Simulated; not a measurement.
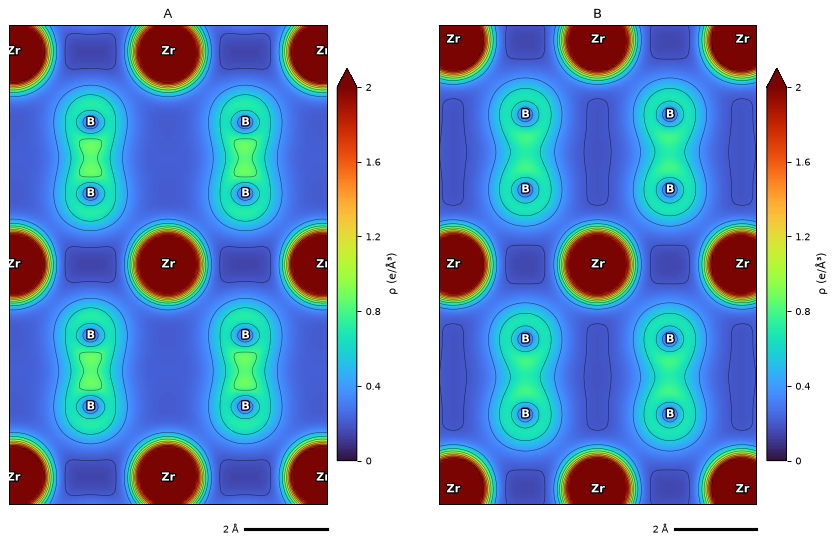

ZrB$_{2}$. The valence electron density of two cells that differ in size and shape, on the (110) plane of each (indices in the axes of the calculation cell), at one length scale and on one colour scale; one has 9.9 and the other 10.3 Å³ an atom.

Computed with DFT LDA, scalar-relativistic, plane waves, PAW.

In a PAW calculation such maps are meaningful between the atoms, not at the nuclei.

The larger cell:

```
Zr B
1.0
     3.17372    0.00000    0.00000
    -1.58686    2.74853    0.00000
     0.00000    0.00000    3.53477
Zr B
1 2
Cartesian
  0.0000 0.0000 0.0000
  0.0000 1.8324 1.7674
  1.5869 0.9162 1.7674
```

The smaller cell: a = 3.008 Å, b = 3.008 Å, c = 3.783 Å, α = 90.00°, β = 90.00°, γ = 120.00°.

> Which is the denser cell? Describe the effect of the change.

Panel A is the smaller cell, by 4 % in volume. From the larger cell to the smaller, the shortest Zr–B contact goes from 2.55 to 2.57 Å; B–B goes from 1.83 to 1.74 Å, and the density at its midpoint from 0.72 to 0.84 e/Å³; the pressure goes from −9 to 3.0 GPa.

Run times: of two timed runs behind this (LDA single point; inputs of 3 atoms), the shorter took 16 s of wall time and the longer 18 s, on one thread of Arm Neoverse N1. The hosts were shared, so the times are rough. The program was a development build.
